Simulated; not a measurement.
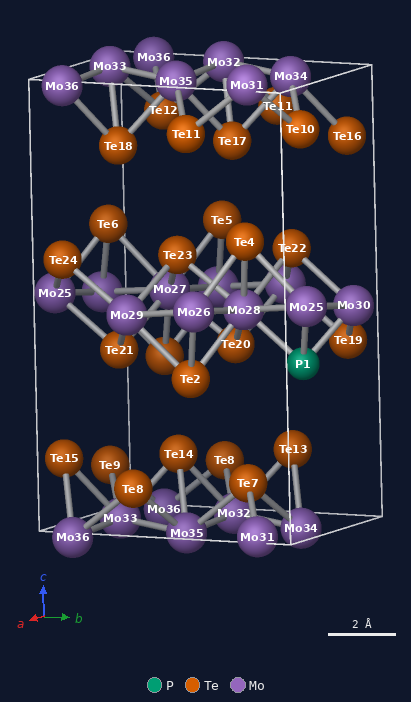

**Figure 1.** The structure as given in the input (ball-and-stick view of the cell of the calculation, seen slightly off an axis; atoms are numbered from 1 in the order of the input). An atom can appear more than once, as a periodic image. Near neighbours in the periodic cell (some may lie outside the picture): P has 3 Mo at 2.41 to 2.46 Å; Te has 3 Mo at 2.70 to 2.87 Å; Mo has 2 Mo at 2.79 to 2.89 Å, 1 P at 2.41 to 2.46 Å and 5 Te at 2.70 to 2.87 Å; Mo has 2 Mo at 2.84 to 2.89 Å and 6 Te at 2.70 to 2.85 Å.

## Two runs on Mo$_{12}$Te$_{23}$P

System: Mo$_{12}$Te$_{23}$P (defect cell, 36 atoms in the cell).
Method of run 1: DFT PBE, scalar-relativistic, plane waves, PAW, spin-polarised.

The structure derives from an entry of the Crystallography Open Database. Text and figures count atoms from 1; the logs count them from 0 in places.

### The input, run 1
```yaml
crystal:
  lattice:
    - [-6.33, 3.469, 0.0]
    - [-6.33, -6.938, 0.0]
    - [-0.946795, 0.0, 13.827624]
  atoms:
    - { symbol: P, position: [0.5535431132, 0.9025708909, 0.369911306], spin: 0.2 }
    - { symbol: Te, position: [0.8818829195, 0.5740675936, 0.3469808522] }
    - { symbol: Te, position: [0.2253456877, 0.2312801067, 0.3461279443] }
    - { symbol: Te, position: [0.7839499681, 0.7666779193, 0.6504935892] }
    - { symbol: Te, position: [0.1171173549, 0.4328239425, 0.64696215] }
    - { symbol: Te, position: [0.4519853522, 0.10206218, 0.6489690274] }
    - { symbol: Te, position: [0.6854306429, 0.7209924143, 0.1080174027] }
    - { symbol: Te, position: [0.0209589879, 0.3860242419, 0.1070231755] }
    - { symbol: Te, position: [0.3542097605, 0.0514277704, 0.1077735459] }
    - { symbol: Te, position: [0.6411177044, 0.9448725897, 0.895551883] }
    - { symbol: Te, position: [0.9748177386, 0.6114085129, 0.8960566763] }
    - { symbol: Te, position: [0.307098698, 0.2776683169, 0.8960684064] }
    - { symbol: Te, position: [0.1894908115, 0.7193388005, 0.1521820106] }
    - { symbol: Te, position: [0.5227332129, 0.386181871, 0.1529749242] }
    - { symbol: Te, position: [0.8521865219, 0.051339871, 0.1531248461] }
    - { symbol: Te, position: [0.1392179981, 0.9460867345, 0.8500129922] }
    - { symbol: Te, position: [0.4738071834, 0.6113102273, 0.8497981598] }
    - { symbol: Te, position: [0.8062750242, 0.2784236041, 0.8498656904] }
    - { symbol: Te, position: [0.0494110273, 0.8984592532, 0.3914030025] }
    - { symbol: Te, position: [0.3798797026, 0.5709623022, 0.3923747482] }
    - { symbol: Te, position: [0.7160618526, 0.2307660386, 0.391180734] }
    - { symbol: Te, position: [0.2882213596, 0.7701501266, 0.6049363209] }
    - { symbol: Te, position: [0.6237234858, 0.4372919227, 0.601109956] }
    - { symbol: Te, position: [0.9606215584, 0.1032080585, 0.6017250024] }
    - { symbol: Mo, position: [0.7030020195, 0.9758400277, 0.5082040925], spin: 0.2 }
    - { symbol: Mo, position: [0.0327064578, 0.6473000986, 0.5069252301] }
    - { symbol: Mo, position: [0.3719039254, 0.3105387171, 0.505274218] }
    - { symbol: Mo, position: [0.6303373019, 0.698769395, 0.4882175483], spin: 0.2 }
    - { symbol: Mo, position: [0.9694733852, 0.3576802685, 0.4871594731] }
    - { symbol: Mo, position: [0.3110951286, 0.0194781896, 0.4871374792], spin: 0.2 }
    - { symbol: Mo, position: [0.9619253202, 0.8544067812, 0.0110273942] }
    - { symbol: Mo, position: [0.2971351171, 0.5197322857, 0.0110207465] }
    - { symbol: Mo, position: [0.628041995, 0.1879635126, 0.0111252009] }
    - { symbol: Mo, position: [0.3655833217, 0.8099309129, 0.9911034938] }
    - { symbol: Mo, position: [0.7001065391, 0.4765799585, 0.9917436116] }
    - { symbol: Mo, position: [0.0308167472, 0.1437871163, 0.9923297563] }
magnetization:
  spin_polarized: true
basis:
  ecutwfc: 420
  fft_grid_basis: typed
kpoints:
  mp_grid: { grid: [2, 1, 1] }
hamiltonian:
  xc: pbe
  pseudopotentials: { kind: paw }
scf:
  occupations: { method: gaussian, width: 0.05 }
output:
  forces: true
  stress: false
  eigenvalues: true
  bader: true
  write_density: true
  volumetric_format: npy
  populations: true
```

Launched with:
```bash
dft run input.yaml --threads 8 --pin off --max-ram 16384MiB --backend cpu --events-out ev --progress --plain --runs-dir out
```

Hardware: 8 threads of Intel Xeon (Sapphire Rapids), 32 GiB of memory available, shared host.

### Output, shortened to warnings, some set-up lines, iterations and results (run 1)
```
WARN: the starting moments were not kept: the SCF closed with an absolute magnetisation of 3.1e-6 μB, where they sum to 0.8 μB in size (4 sites). That is at most 0.1 of that sum. Measured as dr2_m measures the in/out step, that magnetisation stands 2.2e-13 eV from none, at or under the dr2_threshold of 1.0e-7 eV: it is no larger than a step whose dr2_m would equal this threshold. The system may …
Basis set: ecut = 420 eV, 17775 PW (Γ), exchange–correlation on 100×128×192 points (8 copies of the dense FFT grid, shifted against one another)
Symmetry: 1 space group operations
k-points: 2
Initial density: superposition of atomic densities (chi_scale 0.1, normalization cell)
[...]
SCF iter   1: F=—  HF=-220783.346198 eV  |F-HF|=—  |Δ(HF+E_count)|=         —  Δρ=2.46e-2 (↑2.46e-2 ↓2.40e-2)  dr2=2.72e1  dr2_m=2.59e-2  M=0.045 μB ∫|m|=0.137 μB  β_m=0.30  …
SCF iter   2: F=—  HF=-220779.101421 eV  |F-HF|=—  |Δ(HF+E_count)|=    4.24e0  Δρ=1.52e-2 (↑1.52e-2 ↓1.47e-2)  dr2=1.21e1  dr2_m=1.35e-2  M=0.037 μB ∫|m|=0.108 μB  β_m=0.48  …
SCF iter   3: F=—  HF=-220776.685238 eV  |F-HF|=—  |Δ(HF+E_count)|=    2.42e0  Δρ=7.28e-3 (↑7.28e-3 ↓7.28e-3)  dr2=2.62e0  dr2_m=2.59e-3  M=0.008 μB ∫|m|=0.061 μB  β_m=0.61  …
SCF iter   4: F=—  HF=-220776.171660 eV  |F-HF|=—  |Δ(HF+E_count)|=   5.14e-1  Δρ=1.82e-3 (↑1.82e-3 ↓1.79e-3)  dr2=2.11e-1  dr2_m=2.42e-5  M=0.000 μB ∫|m|=0.020 μB  β_m=0.67  …
SCF iter   5: F=—  HF=-220776.182695 eV  |F-HF|=—  |Δ(HF+E_count)|=   1.10e-2  Δρ=1.46e-3 (↑1.46e-3 ↓1.46e-3)  dr2=2.71e-1  dr2_m=3.04e-6  M=-0.000 μB ∫|m|=0.011 μB  β_m=0.67 …
[... 10 lines ...]
SCF iter  16: F=—  HF=-220776.179336 eV  |F-HF|=—  |Δ(HF+E_count)|=   3.11e-7  Δρ=2.14e-6 (↑2.14e-6 ↓2.13e-6)  dr2=5.19e-7  dr2_m=9.90e-12  M=0.000 μB ∫|m|=0.000 μB  β_m=0.74 …
SCF iter  17: F=—  HF=-220776.179336 eV  |F-HF|=—  |Δ(HF+E_count)|=   2.30e-7  Δρ=2.05e-6 (↑2.05e-6 ↓2.05e-6)  dr2=5.17e-7  dr2_m=4.08e-12  M=0.000 μB ∫|m|=0.000 μB  β_m=0.57 …
SCF iter  18: F=—  HF=-220776.179336 eV  |F-HF|=—  |Δ(HF+E_count)|=   1.92e-9  Δρ=1.13e-6 (↑1.12e-6 ↓1.13e-6)  dr2=1.21e-7  dr2_m=7.38e-13  M=0.000 μB ∫|m|=0.000 μB  β_m=0.50 …
SCF iter  19: F=-220776.179336 eV  HF=-220776.179336 eV  |F-HF|=4.61e-8  |Δ(HF+E_count)|=   1.31e-9  Δρ=7.27e-7 (↑7.24e-7 ↓7.27e-7)  dr2=5.28e-8  dr2_m=2.91e-13  M=-0.000 μB …
SCF 1 converged in 19 iterations: F = -220776.179336 eV  dr2 = 5.28e-8
WARN: the starting moments were not kept: the SCF closed with an absolute magnetisation of 3.1e-6 μB, where they sum to 0.8 μB in size (4 sites). That is at most 0.1 of that sum. Measured as dr2_m measures the in/out step, that magnetisation stands 2.2e-13 eV from none, at or under the …
SCF converged after 19 iterations
Magnetization: -0.0000 μB (270.5000 up, 270.5000 down)
Absolute magnetization: 0.0000 μB (∫|ρ↑−ρ↓|, with the PAW one-centre terms)
Spin contamination: 0.0000 ħ² per cell (⟨S²⟩ above its minimum at these occupations)
[...]
```

Run 2 used a changed input.

### The two runs side by side

```tsv
quantity	run 1	run 2
outcome	converged	converged
free energy per atom (eV)	−6132.6716	−6132.3286
gap on the mesh (eV)	0.00	0.10
net moment of the cell (μB)	0.00	0.00
absolute moment of the cell (μB)	0.00	0.00
largest force (eV/Å)	0.015	0.208
SCF iterations	19	18
irreducible k-points	2	2
plane waves at Γ	17775	17775
wall time (shared host)	55 s	56 s
```

Which change of the input explains these differences?

The change (lines with − go, lines with + come):
```diff
+total_charge: -1
```

The total energies belong to different systems, so their difference says nothing on which is more stable or more accurate. A gap of 0.10 eV opens on the mesh, where run 1 has none. The largest force goes from 0.015 to 0.208 eV/Å. A charged cell is computed with a uniform neutralising background, so its energy and pressure depend on the cell and aren't those of a real crystal. The SCF takes 18 iterations against 19.

### Output, shortened to warnings, some set-up lines, iterations and results (run 2)
```
WARN: the starting moments were not kept: the SCF closed with an absolute magnetisation of 1.2e-5 μB, where they sum to 0.8 μB in size (4 sites). That is at most 0.1 of that sum. Measured as dr2_m measures the in/out step, that magnetisation stands 2.8e-12 eV from none, at or under the dr2_threshold of 1.0e-7 eV: it is no larger than a step whose dr2_m would equal this threshold. The system may …
Basis set: ecut = 420 eV, 17775 PW (Γ), exchange–correlation on 100×128×192 points (8 copies of the dense FFT grid, shifted against one another)
Symmetry: 1 space group operations
k-points: 2
Initial density: superposition of atomic densities (chi_scale 0.1, normalization cell)
[...]
SCF iter   1: F=—  HF=-220771.693328 eV  |F-HF|=—  |Δ(HF+E_count)|=         —  Δρ=2.62e-2 (↑2.62e-2 ↓2.56e-2)  dr2=3.11e1  dr2_m=2.67e-2  M=0.000 μB ∫|m|=0.143 μB  β_m=0.30  …
SCF iter   2: F=—  HF=-220766.779707 eV  |F-HF|=—  |Δ(HF+E_count)|=    4.91e0  Δρ=1.57e-2 (↑1.57e-2 ↓1.52e-2)  dr2=1.18e1  dr2_m=1.36e-2  M=0.003 μB ∫|m|=0.114 μB  β_m=0.46  …
SCF iter   3: F=—  HF=-220764.385917 eV  |F-HF|=—  |Δ(HF+E_count)|=    2.39e0  Δρ=7.53e-3 (↑7.53e-3 ↓7.50e-3)  dr2=2.78e0  dr2_m=2.88e-3  M=0.005 μB ∫|m|=0.064 μB  β_m=0.63  …
SCF iter   4: F=—  HF=-220763.845057 eV  |F-HF|=—  |Δ(HF+E_count)|=   5.41e-1  Δρ=2.26e-3 (↑2.26e-3 ↓2.23e-3)  dr2=5.09e-1  dr2_m=3.44e-5  M=-0.000 μB ∫|m|=0.020 μB  β_m=0.63 …
SCF iter   5: F=—  HF=-220763.831420 eV  |F-HF|=—  |Δ(HF+E_count)|=   1.36e-2  Δρ=1.49e-3 (↑1.49e-3 ↓1.49e-3)  dr2=2.72e-1  dr2_m=5.25e-6  M=-0.001 μB ∫|m|=0.013 μB  β_m=0.57 …
[... 9 lines ...]
SCF iter  15: F=—  HF=-220763.829034 eV  |F-HF|=—  |Δ(HF+E_count)|=   6.14e-7  Δρ=3.80e-6 (↑3.80e-6 ↓3.79e-6)  dr2=1.87e-6  dr2_m=2.61e-11  M=0.000 μB ∫|m|=0.000 μB  β_m=0.82 …
SCF iter  16: F=—  HF=-220763.829034 eV  |F-HF|=—  |Δ(HF+E_count)|=   2.92e-8  Δρ=1.83e-6 (↑1.82e-6 ↓1.83e-6)  dr2=3.66e-7  dr2_m=1.52e-11  M=0.000 μB ∫|m|=0.000 μB  β_m=0.75 …
SCF iter  17: F=—  HF=-220763.829034 eV  |F-HF|=—  |Δ(HF+E_count)|=   2.56e-8  Δρ=1.64e-6 (↑1.64e-6 ↓1.62e-6)  dr2=3.52e-7  dr2_m=3.57e-12  M=0.000 μB ∫|m|=0.000 μB  β_m=0.57 …
SCF iter  18: F=-220763.829034 eV  HF=-220763.829034 eV  |F-HF|=1.83e-8  |Δ(HF+E_count)|=   2.04e-8  Δρ=5.08e-7 (↑4.95e-7 ↓5.08e-7)  dr2=2.69e-8  dr2_m=2.23e-12  M=0.000 μB …
SCF 1 converged in 18 iterations: F = -220763.829034 eV  dr2 = 2.69e-8
WARN: the starting moments were not kept: the SCF closed with an absolute magnetisation of 1.2e-5 μB, where they sum to 0.8 μB in size (4 sites). That is at most 0.1 of that sum. Measured as dr2_m measures the in/out step, that magnetisation stands 2.8e-12 eV from none, at or under the …
SCF converged after 18 iterations
Magnetization: 0.0000 μB (271.0000 up, 271.0000 down)
Absolute magnetization: 0.0000 μB (∫|ρ↑−ρ↓|, with the PAW one-centre terms)
Spin contamination: 0.0000 ħ² per cell (⟨S²⟩ above its minimum at these occupations)
[...]
```

For both runs: Warnings: starting moments were lost or changed. The k-point mesh may be coarse for a cell of this size, so the results may not be converged. For run 2: The cell is charged and computed with a neutralising background, so its energy and pressure depend on the cell and aren't those of a real crystal. The mesh needn't hold the band edges, so the true gap of this method can differ.
